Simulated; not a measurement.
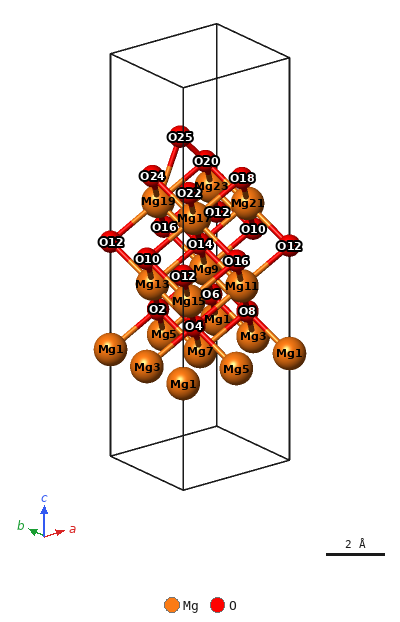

*The structure as given in the input (ball-and-stick view of the cell of the calculation, with the vacuum cut short, seen slightly off an axis; atoms are numbered from 1 in the order of the input). An atom can appear more than once, as a periodic image.*

# Geometry relaxation, with input and output: Mg$_{12}$O$_{13}$ (part 1 of 3)

- system: Mg$_{12}$O$_{13}$ (slab, 25 atoms in the cell)
- method: DFT PBE, scalar-relativistic, plane waves, PAW, PAW set soft_1, spin-polarised

The structure derives from an entry of the Crystallography Open Database. The input holds or restrains some coordinates. It belongs to a series of runs on one base structure; here: start relaxed. Figures and captions count atoms from 1; the log counts them from 0 in places.

**Input file**
```yaml
accuracy: low
crystal:
  lattice:
    - [6.286604, 0.0, 0.0]
    - [3.143302, 5.444358, 0.0]
    - [0.0, 0.0, 17.416238]
  atoms:
    - { symbol: Mg, position: [0.0, 0.0, 0.0574177] }
    - { symbol: O, position: [0.3333333, 0.8333333, 0.1310988] }
    - { symbol: Mg, position: [0.0, 0.5, 0.0574177] }
    - { symbol: O, position: [0.3333333, 0.3333333, 0.1310988] }
    - { symbol: Mg, position: [0.5, 0.0, 0.0574177] }
    - { symbol: O, position: [0.8333333, 0.8333333, 0.1310988] }
    - { symbol: Mg, position: [0.5, 0.5, 0.0574177] }
    - { symbol: O, position: [0.8333333, 0.3333333, 0.1310988] }
    - { symbol: Mg, position: [0.6666667, 0.6666667, 0.2047799] }
    - { symbol: O, position: [1.0, 0.5, 0.278461] }
    - { symbol: Mg, position: [0.6666667, 0.1666667, 0.2047799] }
    - { symbol: O, position: [1.0, 0.0, 0.278461] }
    - { symbol: Mg, position: [0.1666667, 0.6666667, 0.2047799] }
    - { symbol: O, position: [0.5, 0.5, 0.278461] }
    - { symbol: Mg, position: [0.1666667, 0.1666667, 0.2047799] }
    - { symbol: O, position: [0.5, 0.0, 0.278461] }
    - { symbol: Mg, position: [0.3333333, 0.3333333, 0.3521421] }
    - { symbol: O, position: [0.6666667, 0.1666667, 0.4258232] }
    - { symbol: Mg, position: [0.3333333, 0.8333333, 0.3521421] }
    - { symbol: O, position: [0.6666667, 0.6666667, 0.4258232] }
    - { symbol: Mg, position: [0.8333333, 0.3333333, 0.3521421] }
    - { symbol: O, position: [0.1666667, 0.1666667, 0.4258232] }
    - { symbol: Mg, position: [0.8333333, 0.8333333, 0.3521421] }
    - { symbol: O, position: [0.1666667, 0.6666667, 0.4258232] }
    - { symbol: O, position: [0.4901205, 0.7591211, 0.48037], spin: 1.0 }
magnetization:
  spin_polarized: true
basis:
  ecutwfc: 420.0
kpoints:
  mp_grid: { grid: [2, 2, 1] }
hamiltonian:
  xc: pbe
  pseudopotentials: { kind: paw, paw: { folder: soft_1 } }
scf:
  occupations: { method: fermi_dirac, width: 0.05 }
  lower_state_search: "off"
relax:
  f_tol: 0.08
  max_steps: 25
  adjacent_minimum: "off"
  constraints: [{ sites: [0, 1, 2, 3, 4, 5, 6, 7] }]
```

Run on 4 threads of Arm Neoverse V1, 24 GiB of memory available, shared host.

Launched with:
```bash
dft run input.yaml --threads 4 --pin off --max-ram 10240MiB --backend cpu --events-out ev --progress --plain --runs-dir out
```

**What the program printed**
```
Engine: dft, aarch64-unknown-linux-gnu
Pseudopotentials: kind: paw
Pseudopotential: Mg, paw, valence charge 10, recommended cutoff 420 eV (normal), [file]
Pseudopotential: O, paw, valence charge 6, recommended cutoff 420 eV (normal), [file]
Functional definition: PBE
  parameter kappa = 0.804
  parameter beta = 0.06672455060314922
  exchange = pbe_x(kappa = kappa, mu = beta*pi^2/3)
  correlation = pbe_c(beta = beta)
Crystal: 25 atoms, lattice volume = 596.097 Å³
Basis set: ecut = 420 eV, 11663 PW (Γ), exchange–correlation on 90×90×240 points (8 copies of the dense FFT grid, shifted against one another)
Bands: 125, of which v1, the nominal top of the filled ones, is band 99 counted from 1 (98 counted from 0)
Symmetry: 1 space group operations
Space group: P1 (ITA 1), of the structure as read, at distance tolerance 8.4e-5 Å
Magnetic group: BNS 1.1 (UNI 1), of the structure as read, at distance tolerance 8.4e-5 Å
k-points: 4
Non-local potential: Mg, projectors of the file, l = 0: 3, l = 1: 2, l = 2: 1
Non-local potential: O, projectors of the file, l = 0: 2, l = 1: 2, l = 2: 1
PAW form: soft (Blöchl's): semilocal exchange-correlation on the pseudo side does not see the compensation charge
PAW one-centre angular grid: Mg, 110 points (default); XC on 64 Gauss nodes
PAW one-centre angular grid: O, 110 points (default); XC on 64 Gauss nodes
Initial density: superposition of atomic densities (neutral atoms: chi_scale 0, normalization atom)
Starting moments: Σ|m| = 1 μB on 1 of 25 sites
Initial wavefunctions: pseudopotential atomic-orbital guess
Functional: x = pbe(κ = 0.804, μ = 0.2195149727645171), c = pbe(β = 0.06672455060314922)
SCF iter   1: F=—  HF=-30501.467410 eV  |F-HF|=—  |Δ(HF+E_count)|=         —  Δρ=6.00e-2 (↑5.62e-2 ↓6.00e-2)  dr2=2.20e2  dr2_m=5.90e-1  M=0.127 μB ∫|m|=0.231 μB  β_m=0.30  ethr=3.10e-3  ⟨swp⟩=7.8  Hψ=4234  notcnv=0  defer=93
preconditioner: auto → Resta (q_TF=auto, 2.270 Å⁻¹)  ε∞=2.1  [insulator: Δε(μ)=0.127 eV  Ē_g=14.440 eV  σ=0.050 eV  W_gap=0.56  n_scr=108 (ndim 8)  ℏωp=15.2 eV  f_vac=0.446  D(μ)=4.10/eV (n_scr^D=6)  ε∞_Penn≈2.1  vacuum switching on, ρ_ref=1.5e-2 e/Å³]
spin=Collinear: Resta preconditioning applied to the charge; magnetization (m = ρ↑ − ρ↓) channel mixes plain (no charge-response kernel on spin).
SCF iter   2: F=—  HF=-30518.802019 eV  |F-HF|=—  |Δ(HF+E_count)|=    1.73e1  Δρ=9.27e-2 (↑9.27e-2 ↓8.84e-2)  dr2=1.71e3  dr2_m=3.14e-1  M=0.195 μB ∫|m|=0.478 μB  β_m=0.30  ethr=3.10e-3  ⟨swp⟩=6.0  Hψ=2205  notcnv=0  defer=150
preconditioner: auto → LDOS  [metal: Δε(μ)=0.045 eV  Ē_g=9.347 eV  σ=0.050 eV  W_gap=0.22  n_scr=108 (ndim 8)  ℏωp=13.9 eV  f_vac=0.459  D(μ)=21.28/eV (n_scr^D=176)]
spin=Collinear: LDOS preconditioning applied to the charge; magnetization (m = ρ↑ − ρ↓) channel mixes plain (no charge-response kernel on spin).
SCF iter   3: F=—  HF=-30480.316238 eV  |F-HF|=—  |Δ(HF+E_count)|=    3.85e1  Δρ=3.76e-2 (↑3.76e-2 ↓3.75e-2)  dr2=5.57e1  dr2_m=3.56e-2  M=0.500 μB ∫|m|=0.563 μB  β_m=0.30  ethr=3.10e-3  ⟨swp⟩=4.5  Hψ=1891  notcnv=0  defer=80
SCF iter   4: F=—  HF=-30473.948817 eV  |F-HF|=—  |Δ(HF+E_count)|=    6.37e0  Δρ=2.31e-2 (↑1.65e-2 ↓2.31e-2)  dr2=1.08e1  dr2_m=5.09e-1  M=1.357 μB ∫|m|=1.490 μB  β_m=1.00  ethr=3.10e-3  ⟨swp⟩=2.5  Hψ=1587  notcnv=0  defer=154
SCF iter   5: F=—  HF=-30473.523585 eV  |F-HF|=—  |Δ(HF+E_count)|=   4.25e-1  Δρ=1.69e-2 (↑1.68e-2 ↓1.69e-2)  dr2=7.59e0  dr2_m=1.04e-1  M=1.756 μB ∫|m|=1.929 μB  β_m=1.00  ethr=3.10e-3  ⟨swp⟩=3.0  Hψ=1266  notcnv=0  defer=121
SCF iter   6: F=—  HF=-30473.155182 eV  |F-HF|=—  |Δ(HF+E_count)|=   3.68e-1  Δρ=1.05e-2 (↑1.05e-2 ↓9.79e-3)  dr2=3.22e0  dr2_m=2.14e-2  M=1.845 μB ∫|m|=2.131 μB  β_m=0.30  ethr=3.10e-3  ⟨swp⟩=2.0  Hψ=961  notcnv=0  defer=121
Mixer restart at iter 6: flushing history
spin-set hold released at iteration 6 (site moments contracting): the magnetisation degrees of freedom join the quasi-Newton model from the next iteration; the mixer history was flushed
SCF iter   7: F=—  HF=-30473.075834 eV  |F-HF|=—  |Δ(HF+E_count)|=   7.93e-2  Δρ=8.60e-3 (↑8.60e-3 ↓5.95e-3)  dr2=1.54e0  dr2_m=3.19e-2  M=1.857 μB ∫|m|=2.174 μB  β_m=0.53  ethr=1.63e-3  ⟨swp⟩=2.6  Hψ=1185  notcnv=0  defer=112
SCF iter   8: F=—  HF=-30473.142823 eV  |F-HF|=—  |Δ(HF+E_count)|=   6.70e-2  Δρ=6.15e-3 (↑5.43e-3 ↓6.15e-3)  dr2=4.73e-1  dr2_m=9.92e-2  M=1.872 μB ∫|m|=2.301 μB  β_m=0.76  ethr=7.79e-4  ⟨swp⟩=2.4  Hψ=1268  notcnv=0  defer=112
SCF iter   9: F=—  HF=-30473.190528 eV  |F-HF|=—  |Δ(HF+E_count)|=   4.77e-2  Δρ=4.13e-3 (↑4.13e-3 ↓3.73e-3)  dr2=2.21e-1  dr2_m=4.71e-2  M=1.985 μB ∫|m|=2.494 μB  β_m=0.73  ethr=2.39e-4  ⟨swp⟩=2.8  Hψ=1259  notcnv=0  defer=117
SCF iter  10: F=—  HF=-30473.241009 eV  |F-HF|=—  |Δ(HF+E_count)|=   5.05e-2  Δρ=2.87e-3 (↑2.87e-3 ↓2.23e-3)  dr2=8.85e-2  dr2_m=1.44e-2  M=2.100 μB ∫|m|=2.783 μB  β_m=0.77  ethr=1.12e-4  ⟨swp⟩=2.5  Hψ=1361  notcnv=0  defer=117
SCF iter  11: F=—  HF=-30473.244758 eV  |F-HF|=—  |Δ(HF+E_count)|=   3.75e-3  Δρ=2.27e-3 (↑2.27e-3 ↓1.88e-3)  dr2=6.12e-2  dr2_m=1.00e-2  M=2.071 μB ∫|m|=2.862 μB  β_m=0.75  ethr=4.47e-5  ⟨swp⟩=2.1  Hψ=1556  notcnv=0  defer=128
SCF iter  12: F=—  HF=-30473.245534 eV  |F-HF|=—  |Δ(HF+E_count)|=   7.75e-4  Δρ=1.68e-3 (↑1.68e-3 ↓1.21e-3)  dr2=3.99e-2  dr2_m=6.07e-3  M=2.025 μB ∫|m|=2.910 μB  β_m=0.88  ethr=3.09e-5  ⟨swp⟩=2.0  Hψ=1338  notcnv=0  defer=128
SCF iter  13: F=—  HF=-30473.253264 eV  |F-HF|=—  |Δ(HF+E_count)|=   7.73e-3  Δρ=1.53e-3 (↑1.53e-3 ↓1.43e-3)  dr2=4.31e-2  dr2_m=4.18e-3  M=1.965 μB ∫|m|=2.976 μB  β_m=0.89  ethr=2.02e-5  ⟨swp⟩=2.0  Hψ=1273  notcnv=0  defer=128
SCF iter  14: F=—  HF=-30473.254908 eV  |F-HF|=—  |Δ(HF+E_count)|=   1.64e-3  Δρ=1.41e-3 (↑1.28e-3 ↓1.41e-3)  dr2=3.32e-2  dr2_m=3.02e-3  M=1.913 μB ∫|m|=3.018 μB  β_m=0.80  ethr=2.02e-5  ⟨swp⟩=2.0  Hψ=1453  notcnv=0  defer=125
SCF iter  15: F=—  HF=-30473.252376 eV  |F-HF|=—  |Δ(HF+E_count)|=   2.53e-3  Δρ=1.08e-3 (↑9.40e-4 ↓1.08e-3)  dr2=8.05e-3  dr2_m=4.08e-3  M=1.877 μB ∫|m|=3.014 μB  β_m=0.90  ethr=1.68e-5  ⟨swp⟩=2.0  Hψ=1307  notcnv=0  defer=125
SCF iter  16: F=—  HF=-30473.256551 eV  |F-HF|=—  |Δ(HF+E_count)|=   4.17e-3  Δρ=1.27e-3 (↑8.52e-4 ↓1.27e-3)  dr2=1.00e-2  dr2_m=4.74e-3  M=1.821 μB ∫|m|=2.965 μB  β_m=0.90  ethr=4.06e-6  ⟨swp⟩=2.2  Hψ=1276  notcnv=0  defer=125
SCF iter  17: F=—  HF=-30473.260592 eV  |F-HF|=—  |Δ(HF+E_count)|=   4.04e-3  Δρ=1.55e-3 (↑1.12e-3 ↓1.55e-3)  dr2=1.44e-2  dr2_m=7.36e-3  M=1.710 μB ∫|m|=2.965 μB  β_m=0.95  ethr=4.06e-6  ⟨swp⟩=2.1  Hψ=1230  notcnv=0  defer=125
SCF iter  18: F=—  HF=-30473.266289 eV  |F-HF|=—  |Δ(HF+E_count)|=   5.70e-3  Δρ=1.78e-3 (↑1.40e-3 ↓1.78e-3)  dr2=2.11e-2  dr2_m=1.03e-2  M=1.600 μB ∫|m|=2.991 μB  β_m=0.97  ethr=4.06e-6  ⟨swp⟩=2.1  Hψ=1237  notcnv=0  defer=125
SCF iter  19: F=—  HF=-30473.265194 eV  |F-HF|=—  |Δ(HF+E_count)|=   1.10e-3  Δρ=1.64e-3 (↑1.37e-3 ↓1.64e-3)  dr2=1.61e-2  dr2_m=9.69e-3  M=1.611 μB ∫|m|=2.992 μB  β_m=0.48  ethr=4.06e-6  ⟨swp⟩=2.0  Hψ=1120  notcnv=0  defer=125
SCF iter  20: F=—  HF=-30473.268505 eV  |F-HF|=—  |Δ(HF+E_count)|=   3.31e-3  Δρ=1.58e-3 (↑1.29e-3 ↓1.58e-3)  dr2=1.32e-2  dr2_m=9.05e-3  M=1.572 μB ∫|m|=2.999 μB  β_m=0.99  ethr=4.06e-6  ⟨swp⟩=2.0  Hψ=1232  notcnv=0  defer=125
SCF iter  21: F=—  HF=-30473.268377 eV  |F-HF|=—  |Δ(HF+E_count)|=   1.28e-4  Δρ=1.49e-3 (↑1.46e-3 ↓1.49e-3)  dr2=1.01e-2  dr2_m=9.28e-3  M=1.593 μB ∫|m|=2.982 μB  β_m=0.43  ethr=4.06e-6  ⟨swp⟩=2.0  Hψ=1238  notcnv=0  defer=125
SCF iter  22: F=—  HF=-30473.270108 eV  |F-HF|=—  |Δ(HF+E_count)|=   1.73e-3  Δρ=1.33e-3 (↑1.23e-3 ↓1.33e-3)  dr2=3.68e-3  dr2_m=7.98e-3  M=1.566 μB ∫|m|=2.989 μB  β_m=0.35  ethr=4.06e-6  ⟨swp⟩=2.0  Hψ=1291  notcnv=0  defer=125
SCF iter  23: F=—  HF=-30473.275332 eV  |F-HF|=—  |Δ(HF+E_count)|=   5.22e-3  Δρ=8.97e-4 (↑8.97e-4 ↓8.71e-4)  dr2=1.44e-3  dr2_m=3.80e-3  M=1.525 μB ∫|m|=3.005 μB  β_m=0.97  ethr=1.86e-6  ⟨swp⟩=3.0  Hψ=1269  notcnv=0  defer=125
SCF iter  24: F=—  HF=-30473.278697 eV  |F-HF|=—  |Δ(HF+E_count)|=   3.36e-3  Δρ=8.22e-4 (↑8.22e-4 ↓7.18e-4)  dr2=5.39e-3  dr2_m=2.35e-3  M=1.485 μB ∫|m|=3.022 μB  β_m=1.00  ethr=7.28e-7  ⟨swp⟩=3.4  Hψ=1733  notcnv=0  defer=125
SCF iter  25: F=—  HF=-30473.279552 eV  |F-HF|=—  |Δ(HF+E_count)|=   8.56e-4  Δρ=3.70e-4 (↑3.70e-4 ↓1.85e-4)  dr2=1.78e-3  dr2_m=1.92e-4  M=1.493 μB ∫|m|=3.013 μB  β_m=0.97  ethr=7.28e-7  ⟨swp⟩=2.8  Hψ=1385  notcnv=0  defer=125
SCF iter  26: F=—  HF=-30473.279380 eV  |F-HF|=—  |Δ(HF+E_count)|=   1.73e-4  Δρ=1.87e-4 (↑1.59e-4 ↓1.87e-4)  dr2=4.31e-4  dr2_m=9.25e-5  M=1.497 μB ∫|m|=3.009 μB  β_m=0.98  ethr=7.28e-7  ⟨swp⟩=2.0  Hψ=1264  notcnv=0  defer=125
SCF iter  27: F=—  HF=-30473.279458 eV  |F-HF|=—  |Δ(HF+E_count)|=   7.88e-5  Δρ=1.28e-4 (↑1.22e-4 ↓1.28e-4)  dr2=3.25e-4  dr2_m=7.09e-6  M=1.491 μB ∫|m|=3.012 μB  β_m=0.78  ethr=2.17e-7  ⟨swp⟩=2.0  Hψ=1274  notcnv=0  defer=125
iter 28 did not close the SCF: its close was put off for a magnetic moment that had not settled (scf_convergence_deferred on its scf_iter line)
[...]
  greatest PAW one-centre occupation: 1.000 electrons in one spin orbital (limit 2), on the Mg atom at site 8 (counted from 0), in its partial waves of l = 0
relax step   1: F+E_penalty+E_count = -30473.27940877 eV  Δ(F+E_penalty+E_count) = +0.000e0 eV  max|allowed force component| = 2.213e0 eV/Å  Δτ_max = 0.0000 Å  (29 SCF iters, dr2 threshold 1.00e-4 eV, accepted)
Initial density: handed on by an earlier stage of this run
Starting moments: Σ|m| = 1 μB on 1 of 25 sites; this step starts from the density that it was given
Initial wavefunctions: those handed on with the density
preconditioner: auto → LDOS  [metal: Δε(μ)=0.149 eV  Ē_g=12.018 eV  σ=0.050 eV  W_gap=0.48  n_scr=108 (ndim 8)  ℏωp=15.2 eV  f_vac=0.456  D(μ)=4.44/eV (n_scr^D=12)]
spin=Collinear: LDOS preconditioning applied to the charge; magnetization (m = ρ↑ − ρ↓) channel mixes plain (no charge-response kernel on spin).
  greatest PAW one-centre occupation: 1.000 electrons in one spin orbital (limit 2), on the Mg atom at site 16 (counted from 0), in its partial waves of l = 0
relax step   2: F+E_penalty+E_count = -30474.77925092 eV  Δ(F+E_penalty+E_count) = -1.500e0 eV  max|allowed force component| = 1.425e0 eV/Å  Δτ_max = 0.1945 Å  (13 SCF iters, dr2 threshold 1.00e-4 eV, accepted)
preconditioner: auto → LDOS  [metal: Δε(μ)=0.015 eV  Ē_g=12.376 eV  σ=0.050 eV  W_gap=0.08  n_scr=108 (ndim 8)  ℏωp=15.2 eV  f_vac=0.460  D(μ)=17.89/eV (n_scr^D=126)]
spin=Collinear: LDOS preconditioning applied to the charge; magnetization (m = ρ↑ − ρ↓) channel mixes plain (no charge-response kernel on spin).
  greatest PAW one-centre occupation: 1.000 electrons in one spin orbital (limit 2), on the Mg atom at site 18 (counted from 0), in its partial waves of l = 0
relax step   3: F+E_penalty+E_count = -30475.82869213 eV  Δ(F+E_penalty+E_count) = -1.049e0 eV  max|allowed force component| = 9.365e-1 eV/Å  Δτ_max = 0.1947 Å  (24 SCF iters, dr2 threshold 1.00e-4 eV, accepted)
preconditioner: auto → LDOS  [metal: Δε(μ)=0.023 eV  Ē_g=12.323 eV  σ=0.050 eV  W_gap=0.11  n_scr=108 (ndim 8)  ℏωp=15.2 eV  f_vac=0.466  D(μ)=16.51/eV (n_scr^D=108)]
spin=Collinear: LDOS preconditioning applied to the charge; magnetization (m = ρ↑ − ρ↓) channel mixes plain (no charge-response kernel on spin).
relax step   4: F+E_penalty+E_count = -30476.18819077 eV  Δ(F+E_penalty+E_count) = -3.595e-1 eV  max|allowed force component| = 4.812e-1 eV/Å  Δτ_max = 0.1948 Å  (24 SCF iters, dr2 threshold 1.00e-4 eV, accepted)
preconditioner: auto → LDOS  [metal: Δε(μ)=0.066 eV  Ē_g=12.202 eV  σ=0.050 eV  W_gap=0.31  n_scr=108 (ndim 8)  ℏωp=15.2 eV  f_vac=0.467  D(μ)=11.94/eV (n_scr^D=64)]
spin=Collinear: LDOS preconditioning applied to the charge; magnetization (m = ρ↑ − ρ↓) channel mixes plain (no charge-response kernel on spin).
```

The PBE relaxation behind this (25 atoms in its input) needed 4.3 min (wall time) on 4 threads of Arm Neoverse V1. The machine was shared, so the time is rough. The program was a development build.
